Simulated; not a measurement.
Consider BaMg$_{2}$P$_{2}$.

```
Ba P Mg
1.0
     4.37428    0.00000    0.00000
    -2.18714    3.78824    0.00000
     0.00000    0.00000    7.62669
Ba P Mg
1 2 2
Direct
  0.00000 0.00000 0.00000
  0.33333 0.66667 0.27875
  0.66667 0.33333 0.72125
  0.33333 0.66667 0.62186
  0.66667 0.33333 0.37814
```

Space group P-3m1; a cell that goes back to a database of computed crystals (as listed there, or changed since), not necessarily the ambient phase.

All numbers below come from an electronic-structure code, Kohn-Sham DFT of a periodic cell, PBE, built-in PAW.

What can the converged valence pseudo-density and electron localisation function tell about the bonding?

Answer. Ba–P (3.30 Å): ρ at the midpoint is about 0.14 e/Å³; the ELF peaks at about 0.85 in the valence shell of P, 0.9 Å from its nucleus, and drops to about 0.15 between the two atoms; no localised pair shows between them.

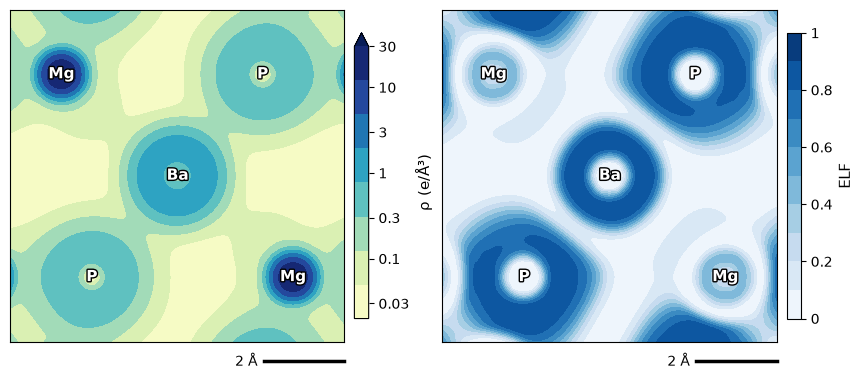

Computed valence pseudo-density and electron localisation function on the (110) plane of the conventional cell, in this order. 

The PBE single point behind this (5 atoms in its input) took 4.1 s (wall time) on 2 threads of Arm Neoverse V1, with a peak memory of 0.41 GiB. Command: `dft run input.yaml --threads 2 --pin off --max-ram 5120MiB --backend cpu --events-out ev --progress --plain --runs-dir out`. The host was shared with other jobs. The program was a development build.
